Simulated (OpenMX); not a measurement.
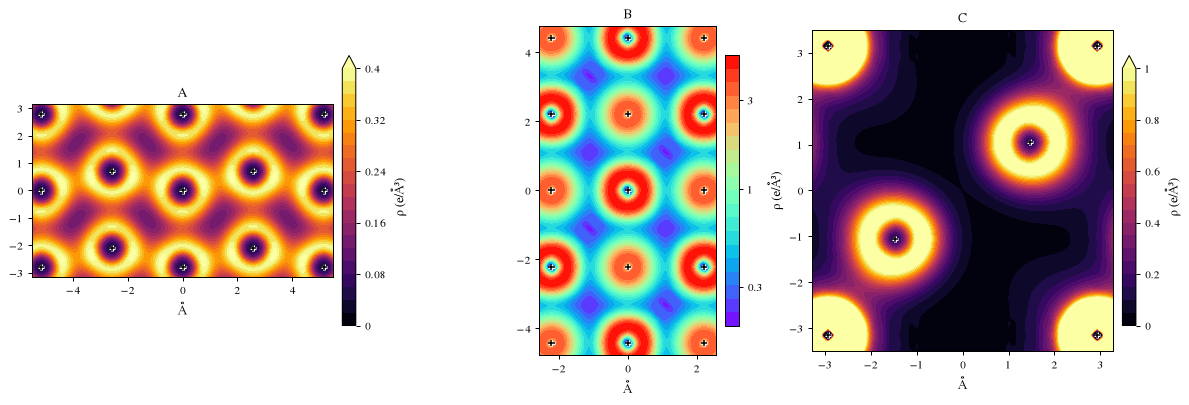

The valence electron density of 3 systems, each on a plane through atoms (crosses mark nuclei in the plane).

Theory: Kohn-Sham DFT of a periodic cell, PBE, OpenMX 2013 PBE set in OpenMX 3.8.5.

System 1: SnS2, the (110) plane of the conventional cell. Space group P-3m1; not relaxed (largest force 0.7 eV/Å); computed pressure about 7 GPa in this cell.

```xyz
3
Lattice="3.6390 0.0000 0.0000 -1.8195 3.1515 0.0000 0.0000 0.0000 5.8680" Properties=species:S:1:pos:R:3 pbc="T T T"
Sn    0.0000    0.0000    0.0000
S     1.8195    1.0505    4.4010
S     0.0000    2.1010    1.4670
```

System 2: TaN, the (100) plane of the conventional cell. Space group Fm-3m; a cell that goes back to a database of computed crystals (as listed there, or changed since), not necessarily the ambient phase; computed pressure about −6 GPa in this cell.

```
Ta N
1.0
     4.42265    0.00000    0.00000
     0.00000    4.42265    0.00000
     0.00000    0.00000    4.42265
Ta N
4 4
Direct
  0.50000 0.00000 0.00000
  0.00000 0.50000 0.00000
  0.00000 0.00000 0.50000
  0.50000 0.50000 0.50000
  0.00000 0.00000 0.00000
  0.50000 0.50000 0.00000
  0.50000 0.00000 0.50000
  0.00000 0.50000 0.50000
```

System 3: Ge, the (100) plane of the conventional cell. Space group I4₁/amd; a cell that goes back to a database of computed crystals (as listed there, or changed since), not necessarily the ambient phase; computed pressure about 4 GPa in this cell.

### Which map belongs to which system?

Panel A is system 3, Ge: the plane holds Ge. Ge–Ge (2.67 Å): ρ is about 0.31 e/Å³ halfway. Panel B is system 2, TaN: the plane holds Ta and N. Ta–N (2.21 Å): ρ at the midpoint is about 0.51 e/Å³. Panel C is system 1, SnS2: the plane holds Sn and S. Sn–S (2.56 Å): ρ is about 0.42 e/Å³ halfway.

Wall time of the runs: PBE single point (2 atoms), 70 s on one thread of Arm Neoverse V1; PBE band structure (2 runs, 2 to 3 atoms), 3.3 to 11 min each on one thread of Intel Xeon 6975P-C (Granite Rapids). Launch command of the longest: `openmx TaN.dat -nt 1 > TaN.std`. This isn't a like-for-like benchmark. The hosts were shared with other jobs.
